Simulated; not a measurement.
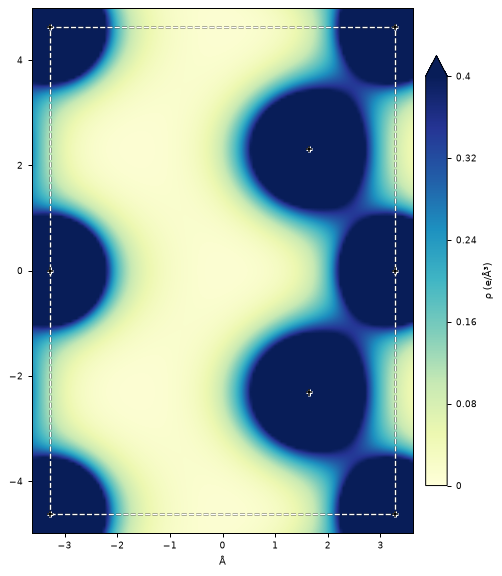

The valence electron density on a plane through atoms (crosses mark nuclei in the plane).

These are results of DFT PBE+D3(BJ), scalar-relativistic, plane waves, PAW, not measurements.

Candidates:
A. InSb, a = 6.55 Å, b = 6.55 Å, c = 6.55 Å, α = 90.00°, β = 90.00°, γ = 90.00°. Space group F-43m.
B. In₆Sb₆H₄C (slab), a = 9.26 Å, b = 6.55 Å, c = 24.43 Å, α = 90.00°, β = 90.00°, γ = 90.00°. Relaxed with some atoms or directions held in place (force components of up to 0.7 eV/Å remain).

Which system is this?

Answer. Candidate A: InSb on the (110) plane of the conventional cell, which holds In and Sb. In–Sb (2.83 Å): ρ is about 0.35 e/Å³ halfway.

Run times: of two timed runs behind this (inputs of 2 to 17 atoms), the shorter needed 9.5 s of wall time and the longer 8.2 min, on 4 threads of Arm Neoverse V1 or Arm Neoverse V2. The hosts were shared, and the program was a development build.
